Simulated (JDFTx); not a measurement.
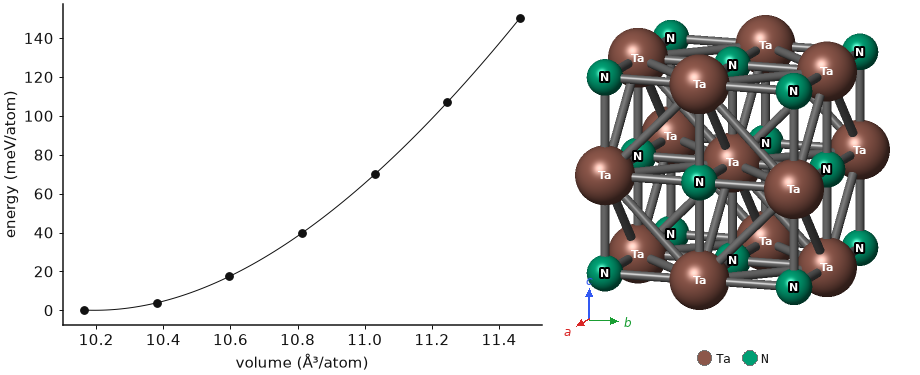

The figure shows the energy against volume for TaN, space group Fm-3m (No. 225). The conventional cell is drawn beside the plot.

Cell as given: a = 3.127 Å, b = 3.127 Å, c = 3.127 Å, α = 60.00°, β = 60.00°, γ = 60.00°; 2 atoms.

Calculation (JDFTx 1.7.0 (patched build)): plane-wave DFT, no spin polarisation; energies at scaled volumes of the given cell, shape and fractions fixed, counted from the fit's minimum, third-order Birch-Murnaghan fit. Level: LDA.

```json
{"setting": "k mesh", "value": "10×10×10"}
{"setting": "occupations", "value": "Fermi–Dirac"}
{"setting": "smearing width", "value": "0.05 eV"}
{"setting": "potentials", "value": "PseudoDojo SR LDA 0.4.1 standard"}
{"setting": "wave cutoff", "value": "1143 eV"}
{"setting": "density cutoff", "value": "9143 eV"}
```

The numbers behind the figure:

```
volume (Å³/atom)  energy (meV/atom)
           10.16                  0
           10.38                  4
           10.60                 17
           10.81                 40
           11.03                 70
           11.25                107
           11.46                150
```

Note: the fit and the printed pressures may not fully agree, or the minimum may lie near the end of the range.
